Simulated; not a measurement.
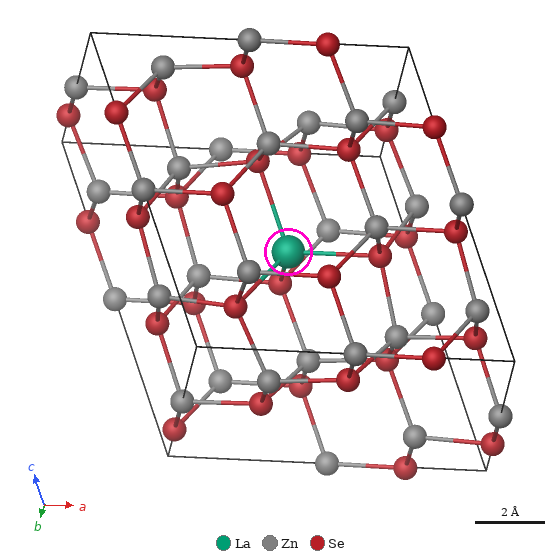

The figure gives a ball-and-stick picture of the atoms, viewed from a general direction. The outline marks the supercell. The host is ZnSe, in a cell of 32 sites, and the cell carries a charge of +1. A ring marks the defect's site.

Describe the defect.

Answer. Lanthanum on a zinc site (a substitutional impurity). It is bonded to four Se in a tetrahedral arrangement at about 2.8 Å.

The atoms were relaxed in the host's cell with DFT PBEsol, scalar-relativistic, plane waves, PAW.

The PBEsol relaxation behind this (32 atoms in its input) took 41 s of wall time on 8 threads of Arm Neoverse V1, with a peak memory of 2.3 GiB. The machine was shared, and the program was a development build.
